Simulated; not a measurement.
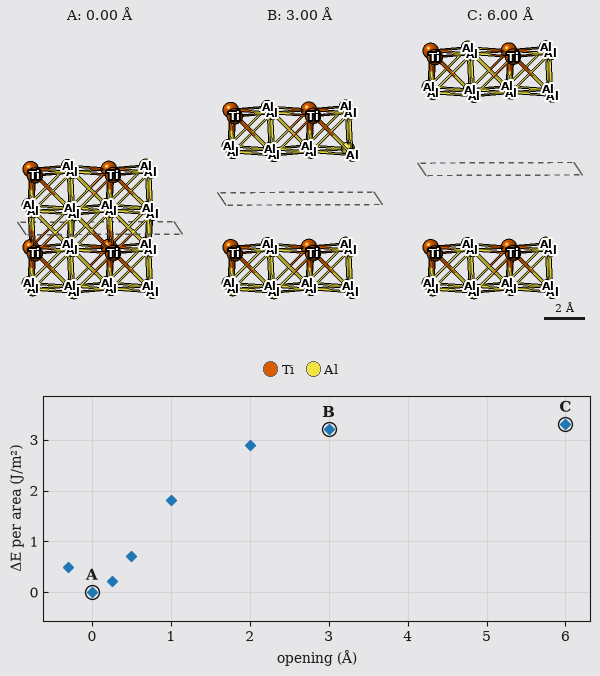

Energy scan for crystalline TiAl3 (Pm-3m), in which the crystal is pulled apart rigidly along the normal of the (1 0 0) plane of the conventional cell, at a cut between a plane of Al/Ti below and one of Al above, 1.98 Å apart. One cut stands in each cell, which starts 11.9 Å high; nothing is relaxed, and the dashed outline marks the cut. The lettered frames are marked on the plot. A ball-and-stick model of the layers on both sides of the cut, seen from the side, nearly along the cut plane.

Method: DFT r2SCAN, scalar-relativistic, plane waves, PAW. Set-up: plane-wave cutoff 500 eV; k-point mesh 12 × 12 × 4; occupations gaussian; smearing width 0.15 eV; no spin polarisation. Energies (free energies at the smearing named) are counted from the relaxed crystal.

Question: What does the scan show?

Answer: At the widest opening, 6.00 Å, the energy has risen by 3.304 J/m², where the curve has levelled off: this is the ideal work of separation, the sum of the two unrelaxed surface energies of a slab 11.9 Å thick. The steepest rise lies between 0.50 Å and 1.00 Å, with a mean traction of about 22 GPa. Pressing the cut together by 0.30 Å costs 0.493 J/m².

Timing: 8 of the runs behind this (r2SCAN single point; inputs of 12 atoms) took 42 to 97 s of wall time each (median 64 s), on 2 threads of Intel Xeon Platinum 8259CL (Skylake/Cascade Lake). Launch command: `dft run input.yaml --threads 2 --pin off --max-ram 5120MiB --backend cpu --events-out ev --progress --plain --runs-dir out`. The hosts were shared, so the times are rough. The program was a development build.
